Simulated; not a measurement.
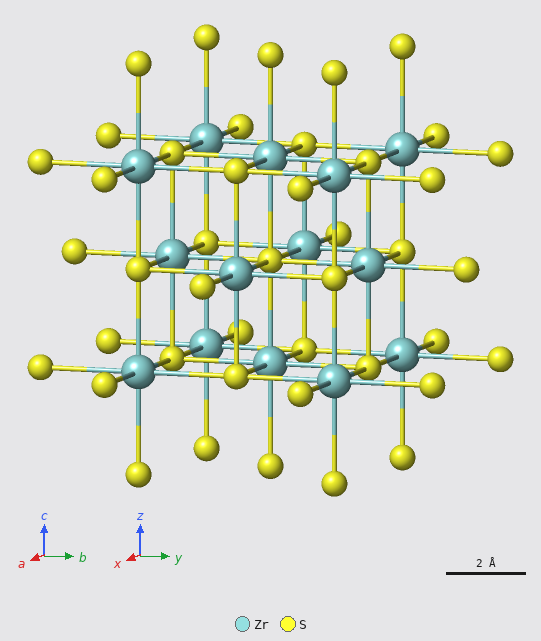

Energy scan for solid ZrS (Fm-3m), in which the cell is strained equally along x and y and separately along z, with the atoms kept at their fractional coordinates. x, y and z are the Cartesian axes of the input. The picture shows the reference cell. Style: ball-and-stick. Shown: the conventional cell (4 times the calculation's cell), slightly off an axis. Lengths and directions refer to the drawn axes.

All numbers below come from DFT r2SCAN, scalar-relativistic, plane waves, PAW. (plane-wave cutoff 500 eV; k-point mesh 16 × 16 × 16; occupations gaussian; smearing width 0.15 eV; no spin polarisation). Energies (free energies at the smearing named) are counted from the cell as listed in its source, which wasn't relaxed.

```
Zr S
1.0
     0.00000    2.62500    2.62500
     2.62500    0.00000    2.62500
     2.62500    2.62500    0.00000
Zr S
1 1
Direct
  0.00000 0.00000 0.00000
  0.50000 0.50000 0.50000
```

Predict the energy profile on a grid with rows −0.080, −0.040, 0.000, 0.040, 0.080 and columns −0.080, −0.040, 0.000, 0.040, 0.080 (strain along x and y; strain along z).

Answer. Rows: strain along x and y; columns: strain along z; values in meV/atom.

|  | −0.080 | −0.040 | 0.000 | 0.040 | 0.080 |
| --- | --- | --- | --- | --- | --- |
| −0.080 | 519 | 370 | 314 | 311 | 340 |
| −0.040 | 230 | 97 | 56 | 72 | 118 |
| 0.000 | 141 | 24 | 0 | 32 | 95 |
| 0.040 | 178 | 80 | 73 | 121 | 200 |
| 0.080 | 290 | 212 | 223 | 287 | 382 |

In pairs of (strain along x and y; strain along z): the lowest computed point lies at (0.000, 0.000) (0 meV/atom), the highest at (−0.080, −0.080) (519 meV/atom). The valley is tilted: raising the in-plane strain is made harder by raising the strain along z (cross term 0.18 of the geometric mean of the two curvatures). Over the ranges scanned the energy rises more along the first axis, the in-plane strain. The pressure runs from −19.7 GPa at (0.080, 0.080) to 55.0 GPa at (−0.080, −0.080).

As a map, interpolated between the computed points (dots):

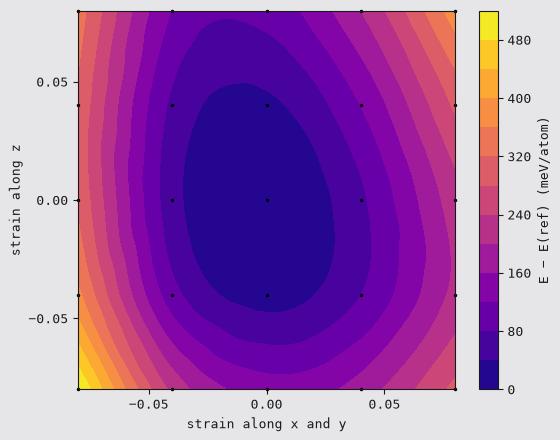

Run times: 25 of the runs behind this (r2SCAN single point; inputs of 2 atoms) took 5 to 46 s of wall time each (median 13 s), on one thread of AMD EPYC (Zen 3) or Intel Xeon 6975P-C (Granite Rapids). Launch command: `dft run input.yaml --threads 1 --pin off --max-ram 2560MiB --backend cpu --events-out ev --progress --plain --runs-dir out`. The hosts were shared with other jobs. The program was a development build.
